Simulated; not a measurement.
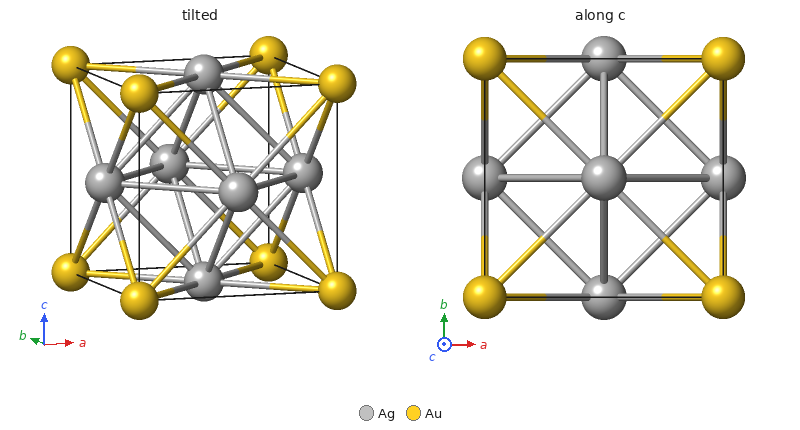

Ball-and-stick representation of a periodic structure, projected slightly off an axis and along the c axis. One conventional unit cell is outlined, and atoms on its boundary appear in each equivalent place. Cell: a = 4.11 Å, b = 4.11 Å, c = 4.11 Å, α = 90.00°, β = 90.00°, γ = 90.00°.

Provenance: a structure listed in the Materials Project. Earlier steps of the study may have refined or changed the cell and positions. The program was used for an electronic-structure calculation on it.

Question: Describe the arrangement of the atoms.

Answer: It has the composition Ag$_{3}$Au. The lattice is primitive cubic and the space group Pm-3m (No. 221). The prototype is Cu₃Au (L1₂) type. Content of the cell: 3 Ag, 1 Au (Z = 1). The Ag atoms are each bonded to eight Ag and four Au in a cuboctahedral arrangement (about 2.9 Å to Ag, 2.9 Å to Au). The Au atoms are each bonded to twelve Ag in a cuboctahedral arrangement at about 2.9 Å. The bonds build a three-dimensional framework.

Computational set-up: unnamed code, DFT r2SCAN, scalar-relativistic, plane waves, PAW, plane waves up to 500 eV, k-point mesh 10×10×10, Gaussian smearing of 0.1 eV, no spin polarisation.

Question: Does it come out as a metal, or with a gap?

Answer: No gap: in this calculation bands cross the Fermi level.

Question: What are the atomic charges by Bader's partition?

Answer: Ag +0.12 e; Au -0.36 e.

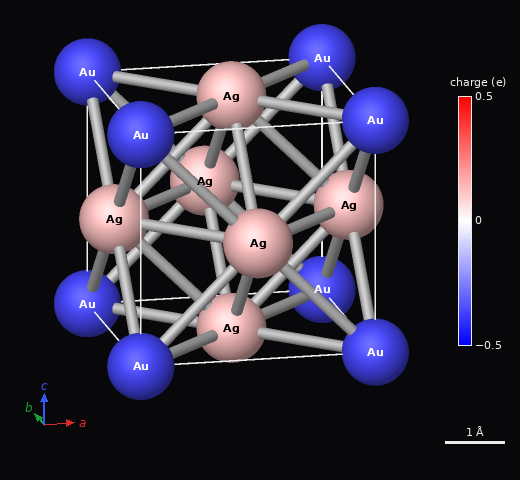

The atoms coloured by those charges. The run's cell of 4 atoms is drawn.

Question: Is this the optimised geometry for these settings?

Answer: Yes. All forces vanish to within 0.01 eV/Å. The pressure is 0.0 GPa, close to zero.

The r2SCAN single point behind this (4 atoms in its input) took 83 s of wall time on one thread (processor not recorded). The command was `dft run input.yaml --threads 1 --pin off --max-ram 2560MiB --backend cpu --events-out ev --progress --plain --runs-dir out`. The program was a development build.
